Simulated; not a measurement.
**TiO₂: geometry relaxation (part 2 of 2)**

The same run, continued: TiO₂ (P4₂/mnm, 6 atoms in the cell); DFT PBE+D3(BJ), scalar-relativistic, plane waves, PAW, no spin polarisation; cutoff 420 eV, 6×6×10 k-mesh, Gaussian smearing of 0.02 eV. The structure derives from an entry of the Crystallography Open Database.

Geometry of the input (Å; fractional positions):
```
4.5922  0.0000  0.0000
0.0000  4.5922  0.0000
0.0000  0.0000  2.9574
Ti 0.0000  0.0000  0.0000
Ti 0.5000  0.5000  0.5000
O  0.3050  0.3050  0.0000
O  0.1950  0.8050  0.5000
O  0.6950  0.6950  0.0000
O  0.8050  0.1950  0.5000
```

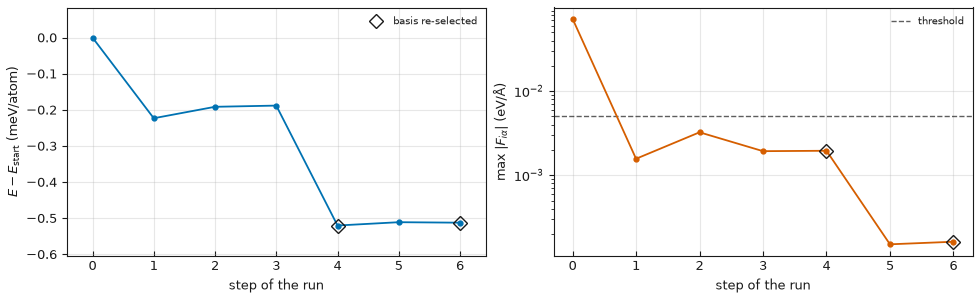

Figure 1. Progress of the relaxation, step by step (the first geometry is step 0 here and step 1 in the log). The atoms keep their places relative to the cell (all moves are under 0.005 Å). The volume changes by +0.6 %, with a = b 4.592 → 4.608 Å (+0.3 %), c 2.957 → 2.954 Å (−0.1 %). Distances before and after: Ti1–O4 1.947 → 1.951 Å. The space group stays P4_2/mnm (No. 136). The energy falls by 0.5 meV per atom in 4 geometry steps. Largest force component: 0.073 eV/Å at the start, 0.00016 eV/Å at the end. The pressure goes from 1.41 to 0.00 GPa. The energy change given includes the shifts at the re-selections in mid-walk, which come without any move. A last SCF at the same geometry on a re-selected plane-wave basis shifts the energy by next to nothing (0.0 meV per atom). (Atoms are counted from 1 in the order of the input.)

```
basis re-selected at this cell: Δ(F+E_penalty+E_count) = -8.044e-6 eV, ΔP = +0.001 GPa vs the last step (what re-selecting the basis moved, of the pressure what is left beyond the Pulay correction that the steps carried, after the strain that the cell walked since its last selection, with what the two solves' SCF thresholds leave and, on support functions, any second-order correction that the steps lacked; it is no measure of the basis error at this ecutwfc). This SCF's stress stands 3.40e-3 GPa from its target on what of the cell is left free (relax.cell.stress_tol is 5.00e-2 GPa) and its largest allowed force component is 1.62e-4 eV/Å (relax.f_tol is 5.00e-3 eV/Å): within both
SCF converged after 5 iterations
Free energy (F): -7278.775953 eV
Harris-Foulkes:  -7278.775953 eV  (|F-HF|=3.00e-11)
Internal energy: -7278.775953 eV  (E = F + TS)
E sigma→0 (E₀):  -7278.775953 eV
Fermi energy:    9.992620 eV
--- Per-component energies (eV) ---
  E_band       = -394.400839
  E_kinetic    = 1246.608338
  E_local      = -3094.850980  (includes V_loc(G=0)·N_el)
  E_nonlocal   = 196.393965
  E_hartree    = 1178.482994
  E_xc         = -492.723730
  E_vxc        = -624.029910  (∫ρ·V_xc dr)
  E_paw        = -2721.854351  (= ΣΔE_a)
  E_vpaw       = -475.498423  (= ΣTr[D̂ρ^β])
  E_aug_tail   = 0.010139  (compensation charges beyond the density's cutoff)
  E_ewald      = -3589.357582
  E_disp       = -1.484747  (pairwise vdW)
  E_smearing   = -0.000000  (= −TS)
  E_closure    = -0.000000  (closes the sum)
  Σ components = -7278.775953   (vs F -7278.775953, Δ=0.00e0)
--- Forces (eV/Å), atoms counted from 1 ---
  atom   1  Ti    -0.00000000     0.00000000     0.00000000
  atom   2  Ti    -0.00000000     0.00000000     0.00000000
  atom   3  O      0.00016243     0.00016243     0.00000000
  atom   4  O     -0.00016243     0.00016243     0.00000000
  atom   5  O     -0.00016243    -0.00016243     0.00000000
  atom   6  O      0.00016243    -0.00016243     0.00000000
  max |Σ_I F_I| component: 1.73e-18 eV/Å
--- Stress (GPa, compression-positive) ---
        0.003402       0.000000       0.000000
        0.000000       0.003402       0.000000
        0.000000       0.000000       0.000347
  P = ⅓ Tr σ = 0.0024 GPa (0.024 kbar)
--- Band table (eV; the first three rows and the last of 60) ---
  k-point 0: bands = ["-47.8120", "-47.7955", "-24.1272", "-24.1272", "-23.9646", "-23.9646", "-23.9226", "-23.8890", "-9.1225", "-7.9605", "-7.2366", "-7.2366", "3.3199", "3.7391", "4.1750", "5.2737", "5.2737", "6.5115", "6.5115", "7.1101", "8.3699", "8.6098", "8.6098", "9.0586", "10.9267", "11.2098", "11.4723", "11.5674", "11.5674", "13.4278"]
  k-point 1: bands = ["-47.8077", "-47.7920", "-24.1160", "-24.1160", "-23.9662", "-23.9625", "-23.9625", "-23.9349", "-9.0179", "-7.9007", "-7.2857", "-7.2857", "3.4664", "3.8497", "4.2902", "5.1471", "5.1471", "6.7289", "6.7289", "6.8026", "7.9462", "8.4083", "8.4083", "9.0137", "11.1811", "11.3099", "11.4040", "11.6952", "11.6952", "13.5438"]
  k-point 2: bands = ["-47.7963", "-47.7829", "-24.0857", "-24.0857", "-24.0788", "-24.0534", "-23.9577", "-23.9577", "-8.7322", "-7.7533", "-7.4140", "-7.4140", "3.8647", "4.1414", "4.6296", "4.9936", "4.9936", "6.1163", "7.0710", "7.1200", "7.1200", "7.8963", "7.8963", "8.8095", "11.2960", "11.5035", "11.6580", "12.0057", "12.0057", "13.3088"]
  k-point 59: bands = ["-47.7626", "-47.7626", "-24.3575", "-24.3575", "-23.9875", "-23.9875", "-23.9670", "-23.9670", "-7.8374", "-7.8374", "-7.5503", "-7.5503", "4.3728", "4.3728", "4.5172", "4.5172", "5.5489", "5.5489", "6.3176", "6.3176", "7.7857", "7.7857", "8.3877", "8.3877", "11.6583", "11.6583", "12.2611", "12.2611", "12.2984", "12.2984"]
--- Relaxed structure (5 steps of the walk, 5 accepted, 2 SCFs on fresh bases) ---
  F+E_penalty+E_count = -7278.77595279 eV   max|allowed force component| = 1.624e-4 eV/Å   (the final SCF, on the basis selected at the relaxed cell)
  cell:  # Å, volume = 62.7343 Å³
    - [4.608164630799672, -1.3938758004200312e-35, 0.0]
    - [-1.3938758004200312e-35, 4.608164630799672, 0.0]
    - [0.0, 0.0, 2.9542647329948144]
  atoms:
    - { symbol: Ti, position: [-1.1067021653076512e-20, -1.2050756911127757e-20, 0.0] }
    - { symbol: Ti, position: [0.5, 0.5, 0.5] }
    - { symbol: O, position: [0.3043772928395039, 0.3043772928395039, 0.0] }
    - { symbol: O, position: [0.19562270716049604, 0.8043772928395039, 0.5] }
    - { symbol: O, position: [0.695622707160496, 0.695622707160496, 0.0] }
    - { symbol: O, position: [0.8043772928395039, 0.19562270716049604, 0.5] }
```

**Trajectory as extended XYZ (Å, eV, eV/Å), 7 frames, from step=1 to step=7**
```
6
Lattice="4.5922 0.0000 0.0000 0.0000 4.5922 0.0000 0.0000 0.0000 2.9574" Properties=species:S:1:pos:R:3:forces:R:3 step=1 energy=-7278.77288 pressure_GPa=1.41
Ti    0.0000    0.0000    0.0000    0.0000   0.0000   0.0000
Ti    2.2961    2.2961    1.4787    0.0000   0.0000   0.0000
O     1.4004    1.4004    0.0000   -0.0726  -0.0726   0.0000
O     0.8957    3.6965    1.4787    0.0726  -0.0726   0.0000
O     3.1918    3.1918    0.0000    0.0726   0.0726   0.0000
O     3.6965    0.8957    1.4787   -0.0726   0.0726   0.0000
6
Lattice="4.6075 0.0000 0.0000 0.0000 4.6075 0.0000 0.0000 0.0000 2.9503" Properties=species:S:1:pos:R:3:forces:R:3 step=2 energy=-7278.77422 pressure_GPa=0.37
Ti    0.0000    0.0000    0.0000    0.0000   0.0000   0.0000
Ti    2.3038    2.3038    1.4751    0.0000   0.0000   0.0000
O     1.4021    1.4021    0.0000    0.0016   0.0016   0.0000
O     0.9017    3.7058    1.4751   -0.0016   0.0016   0.0000
O     3.2055    3.2055    0.0000   -0.0016  -0.0016   0.0000
O     3.7058    0.9017    1.4751    0.0016  -0.0016   0.0000
6
Lattice="4.6077 0.0000 0.0000 0.0000 4.6077 0.0000 0.0000 0.0000 2.9541" Properties=species:S:1:pos:R:3:forces:R:3 step=3 energy=-7278.77403 pressure_GPa=0.03
Ti    0.0000    0.0000    0.0000    0.0000   0.0000   0.0000
Ti    2.3038    2.3038    1.4770    0.0000   0.0000   0.0000
O     1.4026    1.4026    0.0000   -0.0032  -0.0032   0.0000
O     0.9012    3.7064    1.4770    0.0032  -0.0032   0.0000
O     3.2051    3.2051    0.0000    0.0032   0.0032   0.0000
O     3.7064    0.9012    1.4770   -0.0032   0.0032   0.0000
6
Lattice="4.6076 0.0000 0.0000 0.0000 4.6076 0.0000 0.0000 0.0000 2.9544" Properties=species:S:1:pos:R:3:forces:R:3 step=4 energy=-7278.77401 pressure_GPa=-0.00
Ti    0.0000    0.0000    0.0000    0.0000   0.0000   0.0000
Ti    2.3038    2.3038    1.4772    0.0000   0.0000   0.0000
O     1.4025    1.4025    0.0000   -0.0019  -0.0019   0.0000
O     0.9013    3.7063    1.4772    0.0019  -0.0019   0.0000
O     3.2051    3.2051    0.0000    0.0019   0.0019   0.0000
O     3.7063    0.9013    1.4772   -0.0019   0.0019   0.0000
6
Lattice="4.6076 0.0000 0.0000 0.0000 4.6076 0.0000 0.0000 0.0000 2.9544" Properties=species:S:1:pos:R:3:forces:R:3 step=5 energy=-7278.77600 pressure_GPa=0.05
Ti    0.0000    0.0000    0.0000    0.0000   0.0000   0.0000
Ti    2.3038    2.3038    1.4772    0.0000   0.0000   0.0000
O     1.4025    1.4025    0.0000   -0.0020  -0.0020   0.0000
O     0.9013    3.7063    1.4772    0.0020  -0.0020   0.0000
O     3.2051    3.2051    0.0000    0.0020   0.0020   0.0000
O     3.7063    0.9013    1.4772   -0.0020   0.0020   0.0000
6
Lattice="4.6082 0.0000 0.0000 0.0000 4.6082 0.0000 0.0000 0.0000 2.9543" Properties=species:S:1:pos:R:3:forces:R:3 step=6 energy=-7278.77595 pressure_GPa=0.00
Ti    0.0000    0.0000    0.0000    0.0000   0.0000   0.0000
Ti    2.3041    2.3041    1.4771    0.0000   0.0000   0.0000
O     1.4026    1.4026    0.0000    0.0002   0.0002   0.0000
O     0.9015    3.7067    1.4771   -0.0002   0.0002   0.0000
O     3.2055    3.2055    0.0000   -0.0002  -0.0002   0.0000
O     3.7067    0.9015    1.4771    0.0002  -0.0002   0.0000
6
Lattice="4.6082 0.0000 0.0000 0.0000 4.6082 0.0000 0.0000 0.0000 2.9543" Properties=species:S:1:pos:R:3:forces:R:3 step=7 energy=-7278.77595 pressure_GPa=0.00
Ti    0.0000    0.0000    0.0000    0.0000   0.0000   0.0000
Ti    2.3041    2.3041    1.4771    0.0000   0.0000   0.0000
O     1.4026    1.4026    0.0000    0.0002   0.0002   0.0000
O     0.9015    3.7067    1.4771   -0.0002   0.0002   0.0000
O     3.2055    3.2055    0.0000   -0.0002  -0.0002   0.0000
O     3.7067    0.9015    1.4771    0.0002  -0.0002   0.0000
```

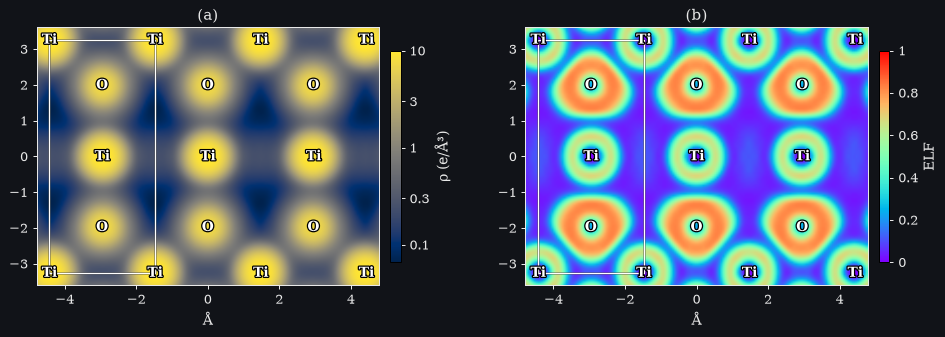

Figure 2. (a) valence charge density (pseudo); (b) electron localisation function on the (110) plane of the conventional cell. The section cuts through Ti and O sites. Ti–O (1.95 Å): the density is about 0.72 e/Å³ at the midpoint; the ELF is about 0.20 at the midpoint. Away from the nuclei the density in this plane falls to 0.07 e/Å³ at its lowest. The strong features right at Ti lie inside the PAW spheres (semicore, d or f shells) and say nothing about bonding. In a PAW calculation such maps are meaningful between the atoms, not at the nuclei.

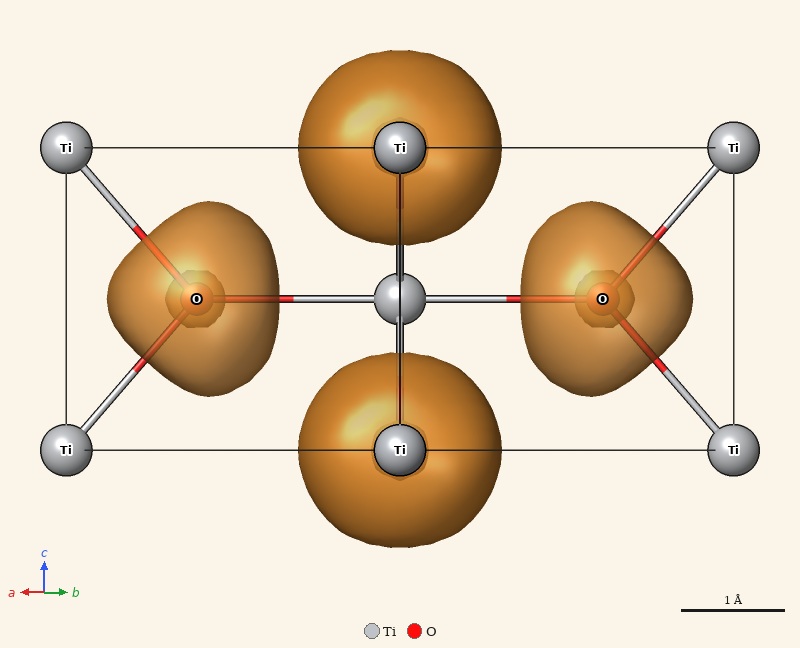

Figure 3. Isosurface of the ELF at 0.6 (orange), seen along [110]. Only the valence region is drawn (cores and ρ < 0.01 e/Å³ removed). Sticks mark near contacts. The outline is the cell set on symmetry axes. Along the contacts the grid gives the following. Ti–O (1.95 Å): the ELF is about 0.20 at the midpoint.

**Key numbers**

- outcome: converged
- space group (tolerance 0.01 Å): P4₂/mnm (136)
- electrons treated: 48
- free energy: −7278.7760 eV
- Fermi energy: 9.993 eV
- gap on the k-point mesh: 1.87 eV
- pressure: 0.00 GPa
- final volume: 62.73 Å³
- largest force (length of the vector) at the end: under 0.001 eV/Å
- final cell: a = 4.608 Å, b = 4.608 Å, c = 2.954 Å, α = 90.00°, β = 90.00°, γ = 90.00°
- wall time: 3.9 s (CPU time 25 s)
- peak memory: 0.56 GiB

Hardware: 8 threads of Intel Xeon 6975P-C (Granite Rapids). The host was shared with other jobs. The program was a development build.
